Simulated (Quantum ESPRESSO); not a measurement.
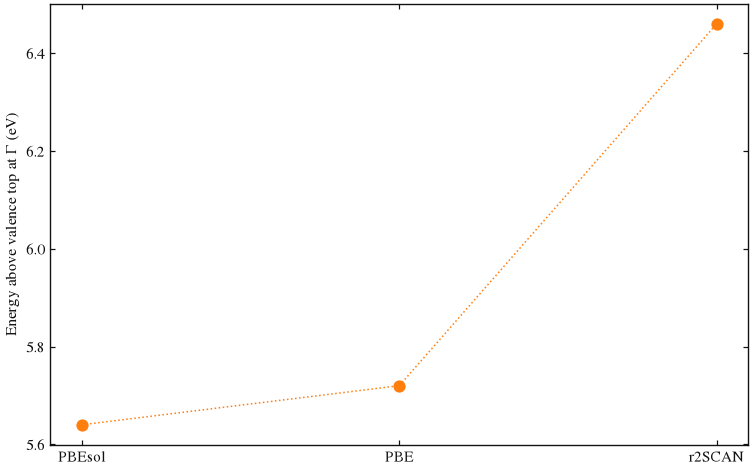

Lowest conduction level at Γ, counted from the valence-band top at Γ, by several methods on one cell of corundum-type Al2O3, space group R-3c (No. 167), 10 atoms in the primitive cell; a = 4.823 Å, c = 13.167 Å (hexagonal axes). All runs are without spin-orbit coupling and carry no moments.

Q: How do the methods rank at Γ?

A: From low to high: PBEsol 5.64, PBE 5.72, r2SCAN 6.46 eV.

| method | program | Γ (eV) |
| --- | --- | --- |
| PBEsol | Quantum ESPRESSO | 5.64 |
| PBE | Quantum ESPRESSO | 5.72 |
| r2SCAN | Quantum ESPRESSO | 6.46 |

Settings. PBEsol: GBRV 1.5 PBEsol, 7×7×7 k mesh, 612 eV cutoff, Fermi-Dirac smearing of 0.05 eV (Quantum ESPRESSO). PBE: SSSP 1.3 efficiency PBE, 7×7×7 k mesh, 748 eV cutoff, Fermi-Dirac smearing of 0.05 eV (Quantum ESPRESSO 7.5). r2SCAN: SG15 PBE 1.2, 4×4×4 k mesh, 1197 eV cutoff, Fermi-Dirac smearing of 0.05 eV (Quantum ESPRESSO 7.5).

LDA, GGA and most meta-GGA functionals understate gaps. r2SCAN: the potentials were made for another functional.

Wall time of the runs with 10 atoms in the input: PBEsol single point, 67 s on 2 MPI ranks of Arm Neoverse V1; PBE single point, 1.7 min on 2 MPI ranks of Arm Neoverse V1; r2SCAN single point, 8 min on 2 MPI ranks of Arm Neoverse V2. The times give a sense of scale, and aren't a controlled comparison. The hosts were shared with other jobs.
